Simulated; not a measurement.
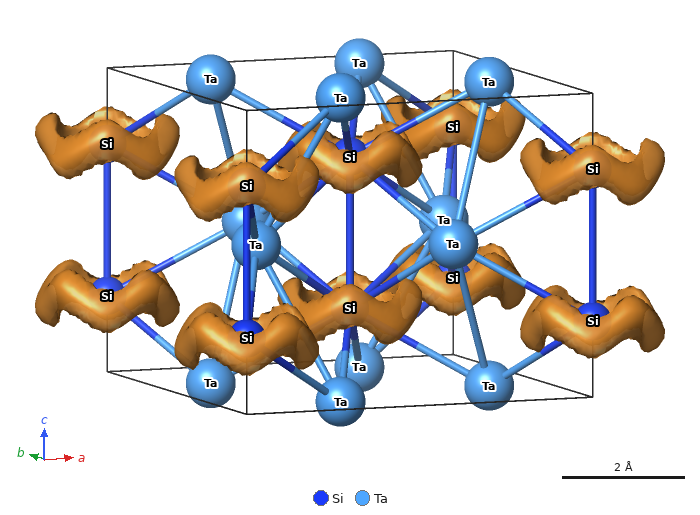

*Ta2Si. Isosurface of the ELF at 0.7 (orange), seen slightly off an axis. Only the valence region is drawn (cores and ρ < 0.01 e/Å³ removed). Sticks mark near contacts.*

Space group I4/mcm; a cell that goes back to a database of computed crystals (as listed there, or changed since), not necessarily the ambient phase.

The calculation used DFT PBEsol, scalar-relativistic, plane waves, PAW.

Question: Describe the localisation domains.

Answer: The ELF exceeds this value in four regions wrapped around Si (the valence shell of each), counted in one cell of 12 atoms. Regions shared between cells count once. Profiles from the grid: Si–Si (2.52 Å): the ELF peaks at about 0.65 between the atoms. Ta–Si (2.62 Å): the ELF peaks at about 0.65 in the valence shell of Si, 0.9 Å from its nucleus, and is about 0.30 at the midpoint.

Question: Does the calculation make it a metal, or give it a gap?

Answer: It is metallic or semimetallic at this level of theory: no gap opens.

Timing: the PBEsol single point behind this (6 atoms in its input) took 16 s on 4 threads of Arm Neoverse V1, with a peak memory of 0.78 GiB. The host was shared, so the time is rough. The program was a development build.
